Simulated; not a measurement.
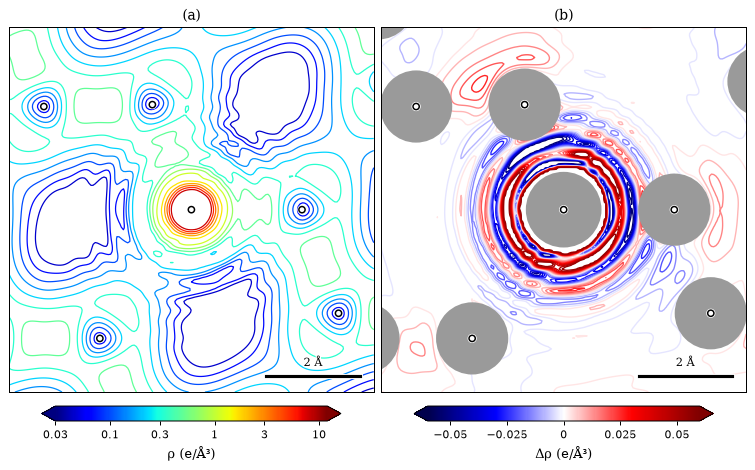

A point defect in Si, in a 64-site supercell (relaxed): (a) valence pseudo-density and (b) its difference from the perfect crystal, on a plane through the defect site (centre) and two of its neighbours; periodic copies of the defect may show near the edges. Circles mark nuclei; grey discs cover the cores in (b).

Host space group I4/mmm; k mesh 1×1×1 (Γ alone, too coarse to place levels well against the band edges), Gaussian smearing of 0.05 eV; spin-polarised. The host cell comes from a database of computed structures, not from a measurement. The defect started at one place with small seeded moments; other sites and spin states weren't tried.

All numbers below come from an electronic-structure code, DFT PBE, scalar-relativistic, plane waves, PAW.

### Which defect is it: interstitial Li, a silicon vacancy or Ge on a silicon site?

Ge on a silicon site: the site holds an atom whose density differs from that of its host twins. Counted by group, the number of valence electrons is unchanged (the map also holds any semicore shells that the PAW files keep).

Timing: 3 timed runs behind this (inputs of 64 atoms) took 8.3 s to 8 min of wall time each, on 4 threads of Arm Neoverse N1. Launch command: `dft run input.yaml --threads 4 --pin off --max-ram 10240MiB --backend cpu --events-out ev --progress --plain --runs-dir out`. The machines were shared, and the program was a development build.
